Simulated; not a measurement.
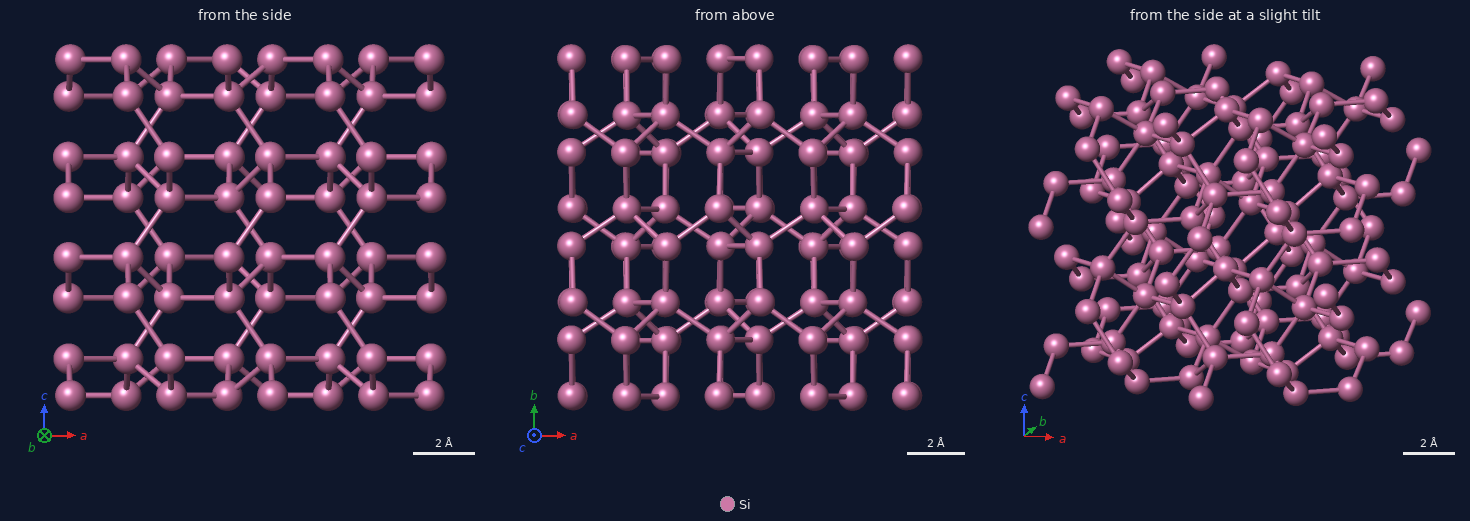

A ball-and-stick picture of a periodic slab, seen from the side, from above and from the side at a slight tilt. The surface normal points up in side views; the vacuum is left out. 2×2 cells are drawn in the plane, with atoms at the edges repeated.

The cell holds 32 Si. The slab was cut from bulk Si (Ia-3).

### How far apart are the outermost atoms along the normal?

About 11 Å from the lowest to the highest atom.

### How are the atomic planes stacked?

Eight planes: Si / Si / Si / Si / Si / Si / Si / Si.

### On which plane does the slab lie?

(1 0 0).

The numbers come from DFT r2SCAN, scalar-relativistic, plane waves, PAW, using a basis cut at 500 eV, a 5×5×1 mesh of k-points, Gaussian smearing of 0.1 eV, no spin polarisation.

### How large is the work function at the top and at the bottom?

5.00 eV on both faces.

Its origin is a structure based on an entry of the Crystallography Open Database, from which, or from its relaxed cell, a slab was cut. The atoms were relaxed in a fixed cell with DFT r2SCAN, scalar-relativistic, plane waves, PAW.

Time and hardware: the r2SCAN relaxation behind this (32 atoms in its input) took 1.9 min on 4 threads of AMD EPYC 9R45 (Zen 5), with a peak memory of 4.8 GiB. Launch command: `dft run input.yaml --threads 4 --pin off --max-ram 10240MiB --backend cpu --events-out ev --progress --plain --runs-dir out`. The host was shared, so the time is rough. The program was a development build.
